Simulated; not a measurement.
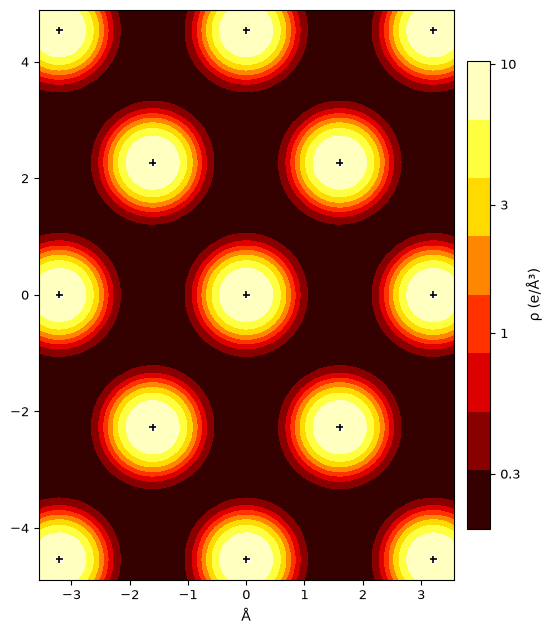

The valence electron density on a plane through atoms (crosses mark nuclei in the plane).

Computed with an electronic-structure code, DFT PBEsol, scalar-relativistic, plane waves, PAW.

Candidates:
A. Ni3Ge, a = 3.51 Å, b = 3.51 Å, c = 3.51 Å, α = 90.00°, β = 90.00°, γ = 90.00°. Space group Pm-3m; a cell that goes back to a database of computed crystals (as listed there, or changed since), not necessarily the ambient phase; computed pressure about 3 GPa in this cell; computed without spin polarisation.
B. InGaP2, a = 3.96 Å, b = 3.96 Å, c = 19.50 Å, α = 90.00°, β = 90.00°, γ = 120.00°. Space group R3m; a structure from a database of computed crystals, not necessarily the ambient phase; changed on purpose from its base cell (volume × 0.97, shape and atoms relaxed); computed pressure about 2 GPa in this cell.
C. Ti, a = 3.21 Å, b = 3.21 Å, c = 3.21 Å, α = 90.00°, β = 90.00°, γ = 90.00°. Space group Im-3m; computed without spin polarisation.

> Which system is this?

Candidate C: Ti on the (011̄) plane of the conventional cell, which holds Ti. Ti–Ti (2.78 Å): the density is about 0.2 e/Å³ at the midpoint.

Timing: 3 timed runs behind this took 13 s to 2.8 min of wall time each, on one thread of various Arm Neoverse and Intel Xeon processors. For example: PBEsol cell relaxation, 13 s; PBEsol fixed-volume relaxation (4 atoms), 2.8 min. The times give a sense of scale, and aren't a controlled comparison. The hosts were shared, so the times are rough. The program was a development build.
